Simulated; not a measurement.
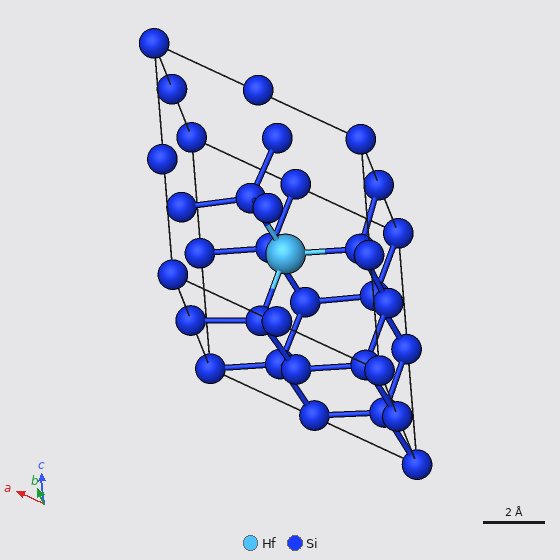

The image is a ball-and-stick drawing of a crystal, viewed from a general direction. Thin lines show the supercell, with boundary atoms drawn in all their periodic places. The host is Si, in a cell of 16 sites, and the cell carries a charge of -1.

Q: Name the defect and give its surroundings.

A: Hafnium on a silicon site (a substitutional impurity). It is bonded to four Si in a tetrahedral arrangement at about 2.5 Å.

Electronic-structure method: DFT PBE, scalar-relativistic, plane waves, PAW. Parameters: an energy cutoff of 420 eV, Brillouin-zone sampling on a 1×1×1 mesh, Gaussian smearing of 0.01 eV, collinear spins.

Q: Is a magnetic moment found?

A: Yes, a net moment of 1.0 μB per cell in this solution.

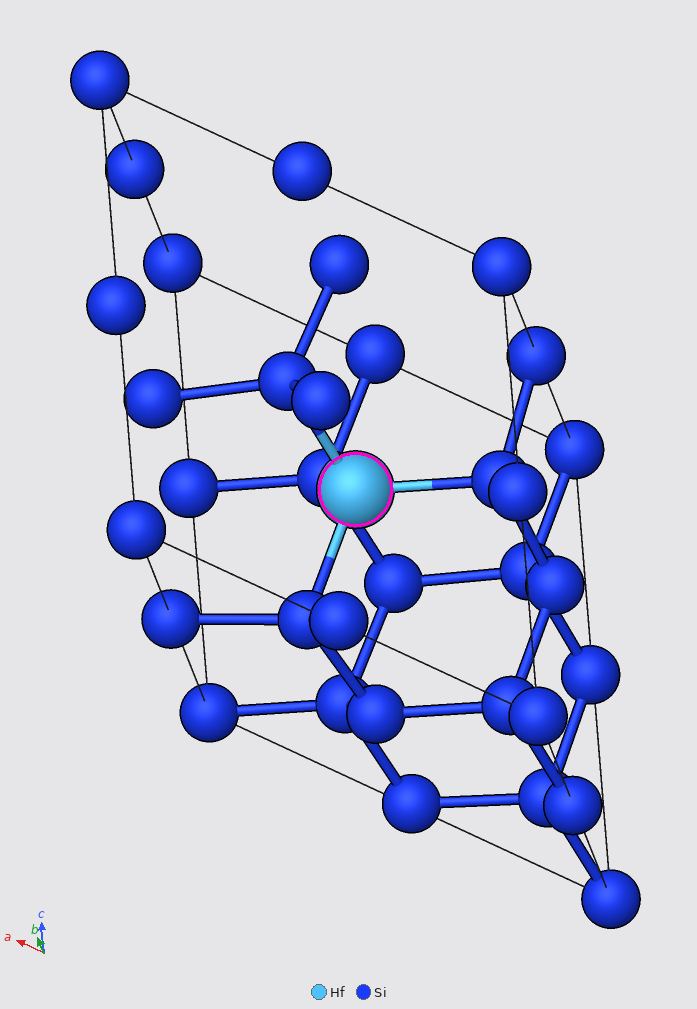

The same cell with a ring at the defect's site.

The atoms were relaxed in the host's cell with DFT PBE, scalar-relativistic, plane waves, PAW.

The PBE relaxation behind this (16 atoms in its input) needed 2.7 s of wall time on 4 threads of AMD EPYC 9R45 (Zen 5), with a peak memory of 0.6 GiB. The machine was shared, so the time is rough. The program was a development build.
